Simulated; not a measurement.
System: ZnO, space group P6_3/mmc (No. 194).

Structure:
```yaml
crystal:
  lattice:
    - [3.28797, 0.00000, 0.00000]
    - [-1.64398, 2.84746, 0.00000]
    - [0.00000, 0.00000, 7.13044]
  atoms:
    - { symbol: Zn, position: [0.00000, 0.00000, 0.75000] }
    - { symbol: Zn, position: [0.00000, 0.00000, 0.25000] }
    - { symbol: O, position: [0.33333, 0.66667, 0.25000] }
    - { symbol: O, position: [0.66667, 0.33333, 0.75000] }
```

How it was computed, with an electronic-structure code: deformation of a crystal at fixed volume, lengths along the axis scaled against those across it, fractional coordinates fixed, by plane-wave density functional theory with PAW datasets, free energies less that of the undisturbed cell, pressure positive in compression; scalar-relativistic. Level: PBEsol, no spin polarisation.

| setting | value |
| --- | --- |
| wave cutoff | 420 eV |
| k mesh | 12×12×4 |
| occupations | Gaussian |
| smearing width | 0.05 eV |
| k shift | (0, 0, 0) (mesh steps) |
| start | as given |
| path | axial |
| axis direction | (0, 0, 1) (Cartesian unit vector) |

Describe the result: the energy change, pressure and gap on the k mesh against relative axial ratio. The relative axial ratio takes the values 0.80, 0.85, 0.92, 0.96, 1.00, 1.05, 1.10, 1.20, 1.30.

The energy change is 266 meV/atom at relative axial ratio 0.80 and 271 meV/atom at 1.30; the lowest computed point is at relative axial ratio 1.05 (−8 meV/atom). The pressure rises from −18.3 GPa at relative axial ratio 0.80 to 26.2 GPa at 1.30, and changes sign near 1.05. The gap on the k mesh stays open and runs from 0.256 eV at relative axial ratio 0.80 to 0.785 eV at 1.30, with its largest value, 0.843 eV, at 1.20.

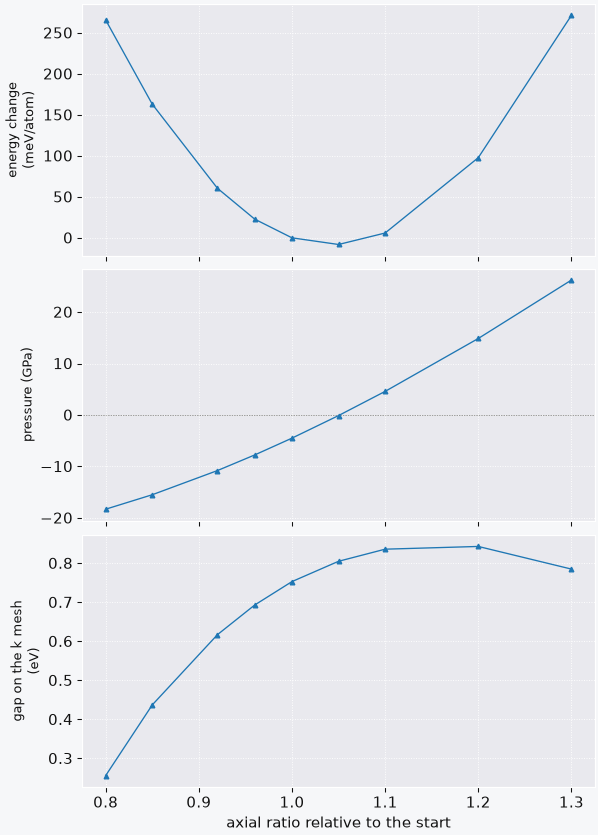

Keep in mind: reference crystal is not relaxed; the atomic fractions, and in a volume scan the shape, are frozen while scaling, which makes layered, chain and framework solids too stiff.

Run times: 9 of the runs behind this (PBEsol single point; inputs of 4 atoms) took 2.8 to 3.2 s of wall time each (median 3.1 s), on one thread (processor not recorded). The program was a development build.
